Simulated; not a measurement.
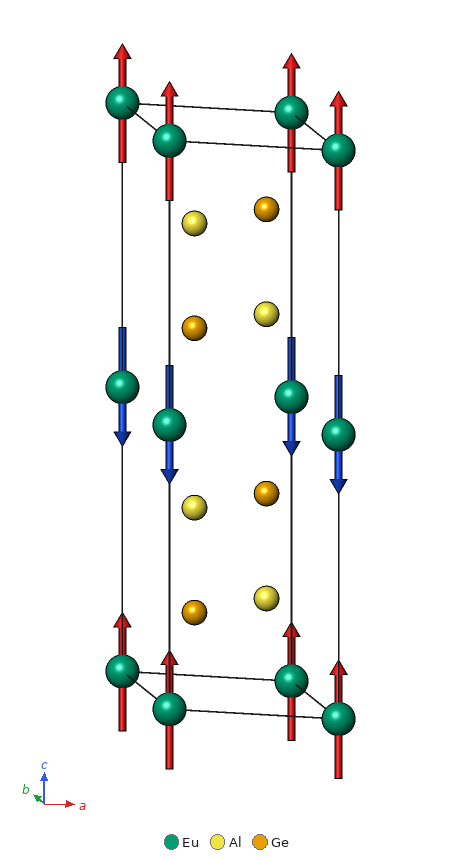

An orthographic spheres-only view of the structure, slightly off an axis. The frame is the simulation cell; atoms at its boundary are shown with their periodic copies. Arrows are the site magnetic moments above 0.25 μB; longer means larger, and red and blue are up and down (without spin-orbit coupling the axis itself is arbitrary).

This is the state reached for EuAl$_{2}$Ge$_{2}$. Method used: DFT PBE, scalar-relativistic, plane waves, PAW. It ran with an energy cutoff of 420 eV, an 8×8×2 grid in reciprocal space, Gaussian smearing of 0.05 eV, collinear spins.

> Characterise the magnetic order.

Antiferromagnetic (within this cell). Site moments: 1 Eu +6.7 μB and 1 Eu −6.7 μB. The net spin moment of the whole cell is 0.0 μB.

It goes back to a measured structure from the Crystallography Open Database. Earlier steps of the study, as a rule a relaxation of our own, may have changed the cell and positions, so they can lie some per cent off the listed ones. A calculation with the program used it as input.

Time and hardware: the PBE single point behind this (10 atoms in its input) took 15 s (wall time) on 4 threads of Arm Neoverse V2, with a peak memory of 0.96 GiB. Command: `dft run input.yaml --threads 4 --pin off --max-ram 7168MiB --backend cpu --events-out ev --progress --plain --runs-dir out`. The host was shared, and the program was a development build.
